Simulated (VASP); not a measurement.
## HfS₂: 7 runs along one coordinate

System: HfS₂ (P-3m1, 3 atoms in the cell).
Method: Kohn-Sham DFT of a periodic cell, PBEsol, VASP PAW PBE potentials, recommended, no spin polarisation (VASP 6.6.1).

The 7 runs differ only in the geometry, by an even scaling of the cell at fixed fractional positions. The structure derives from a Materials Project entry.

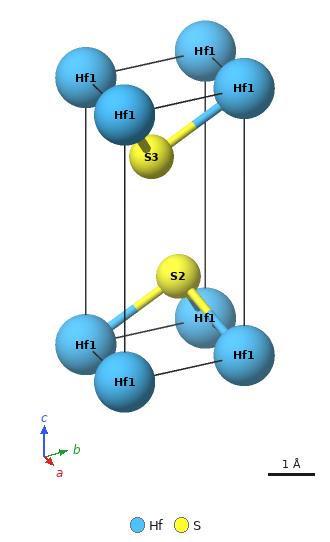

Figure 1. The structure of run 4 (ball-and-stick view of the cell of the calculation, seen slightly off an axis; atoms are numbered from 1 in the order of the input).

### INCAR of run 4
```
SYSTEM = HfS2
PREC = Accurate
ENCUT = 520
EDIFF = 1E-7
ISMEAR = -1
SIGMA = 0.05
LREAL = .FALSE.
LASPH = .TRUE.
NELM = 60
ALGO = Normal
ISIF = 2
LWAVE = .FALSE.
LCHARG = .FALSE.
GGA = PS
NBANDS = 18
```

### KPOINTS of run 4
```
regular mesh
0
G
  8 8 5
  0 0 0
```

### POSCAR of run 4
```
HfS2
1.0
    3.6396641800      0.0000000000      0.0000000000
   -1.8198320900      3.1520416411      0.0000000000
    0.0000000000      0.0000000000      6.0555624700
Hf S
1 2
Direct
    0.0000000000      0.0000000000      0.0000000000
    0.3333333333      0.6666666667      0.2360479500
    0.6666666667      0.3333333333      0.7639520500
```

Command:
```bash
cat potpaw_PBE.64/Hf_pv/POTCAR potpaw_PBE.64/S/POTCAR > POTCAR
mpirun -np 1 vasp_std > vasp.out
```

Lattice vectors (Å) and fractional positions of run 4:
```
   3.639664    0.000000    0.000000
  -1.819832    3.152042    0.000000
   0.000000    0.000000    6.055562
Hf  0.000000  0.000000  0.000000
S   0.333333  0.666667  0.236048
S   0.666667  0.333333  0.763952
```

Run 2 differs from it as follows:
```diff
-    3.6396641800      0.0000000000      0.0000000000
-   -1.8198320900      3.1520416411      0.0000000000
-    0.0000000000      0.0000000000      6.0555624700
+    3.5904734989      0.0000000000      0.0000000000
+   -1.7952367494      3.1094412616      0.0000000000
+    0.0000000000      0.0000000000      5.9737205122
```

### Results, with one run withheld

```tsv
run	volume per atom (Å³)	free energy per atom, from the lowest run given (meV)	pressure (GPa)	gap on the mesh (eV)
1	21.768	12.75	4.48	1.06
2	22.231	?	?	?
3	22.694	0.00	0.00	1.11
4	23.157	2.72	−1.92	1.13
5	23.620	10.71	−3.65	1.15
6	24.084	23.46	−5.21	1.17
7	24.547	40.49	−6.62	1.18
```

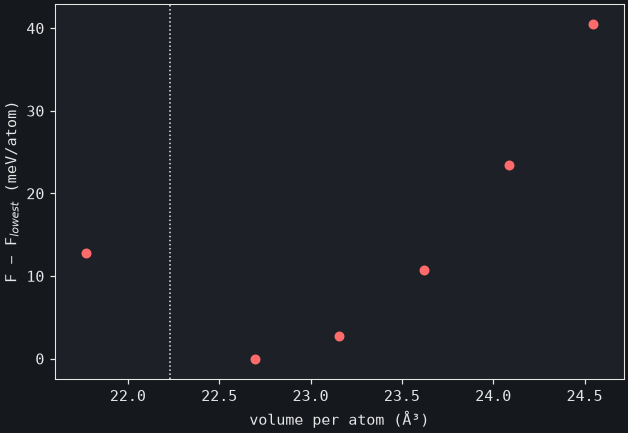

Figure 2. Free energy per atom of the runs given; the dotted line marks run 2.

What should run 2 give?

A cubic polynomial in V^(−2/3) (the Birch–Murnaghan form), fitted to the 6 runs given, misses them by at most 0.01 meV per atom. With x = V^(−2/3) − 0.12265 Å⁻², it reads F = 4.3616 − 4200.2 x + 1.0105e+06 x² + 4.8318e+05 x³ (meV per atom). At run 2 it gives 3.13 meV per atom, and the run itself gives 3.13. The slope of the fit gives a pressure −dF/dV of 2.17 GPa there, and the run prints 2.13 GPa. The fit has its minimum at 22.702 Å³ per atom, where V d²F/dV² gives 98.9 GPa. Cell shape and fractional positions are held, so this is the stiffness under even scaling; the relaxed bulk modulus wasn't computed and can be far lower in a crystal of layers, chains or molecules like this one. The gap on the mesh goes, without turning, from 1.06 eV in run 1 to 1.18 eV in run 7; run 2 has 1.09 eV. These are gaps of this functional on this mesh, which can miss the band edges; they aren't the measured gap.

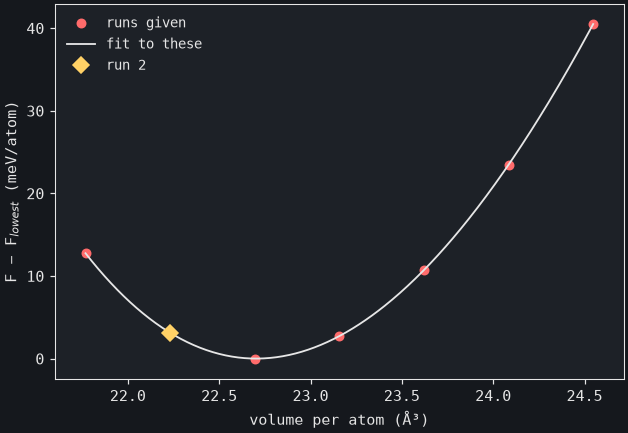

Figure 3. The fit and the withheld run.

### OSZICAR and lines of OUTCAR (run 2)
```
N       E                     dE             d eps       ncg     rms          rms(c)
DAV:   1     0.919553799058E+02    0.91955E+02   -0.10814E+04  1440   0.108E+03
DAV:   2    -0.200600228109E+02   -0.11202E+03   -0.10859E+03  1904   0.235E+02
DAV:   3    -0.255856770668E+02   -0.55257E+01   -0.55051E+01  1918   0.452E+01
DAV:   4    -0.256549543384E+02   -0.69277E-01   -0.69224E-01  1984   0.585E+00
DAV:   5    -0.256562569029E+02   -0.13026E-02   -0.13024E-02  1902   0.753E-01    0.544E+01
DAV:   6    -0.241670690803E+02    0.14892E+01   -0.35735E+00  1606   0.924E+00    0.386E+01
DAV:   7    -0.241207057398E+02    0.46363E-01   -0.16506E+00  1722   0.717E+00    0.328E+00
DAV:   8    -0.240499172250E+02    0.70789E-01   -0.31264E-01  1540   0.310E+00    0.195E+00
DAV:   9    -0.240476976041E+02    0.22196E-02   -0.28256E-02  1814   0.986E-01    0.714E-01
DAV:  10    -0.240477753194E+02   -0.77715E-04   -0.27315E-03  1648   0.269E-01    0.398E-01
DAV:  11    -0.240478173729E+02   -0.42054E-04   -0.15479E-04  1846   0.788E-02    0.129E-01
DAV:  12    -0.240478129539E+02    0.44190E-05   -0.34615E-05  1772   0.318E-02    0.170E-02
DAV:  13    -0.240478154218E+02   -0.24679E-05   -0.40086E-06  1762   0.113E-02    0.584E-03
DAV:  14    -0.240478156438E+02   -0.22201E-06   -0.45538E-07  1916   0.345E-03    0.580E-03
DAV:  15    -0.240478156706E+02   -0.26835E-07   -0.59335E-08  1150   0.125E-03
   1 F= -.24047816E+02 E0= -.24047815E+02  d E =-.138351E-05
[... from OUTCAR:]
  free energy    TOTEN  =       -24.04781567 eV
  energy without entropy =      -24.04781429  energy(sigma->0) =      -24.04781498
 E-fermi :   3.6951     XC(G=0):  -9.7860     alpha+bet :-10.1386
  free  energy   TOTEN  =       -24.0478156706 eV
  energy  without entropy=      -24.0478142871  energy(sigma->0) =      -24.04781498
```

Notes: Spin–orbit coupling is left out, which matters for Hf.

Wall times with 3 atoms in the input: PBEsol single point, 40 s; PBEsol equation of state (6 runs), 40 to 49 s each. They ran on one MPI rank of Intel Xeon Platinum 8488C (Sapphire Rapids). Each time covers all that its run computed. The hosts were shared, so the times are rough.
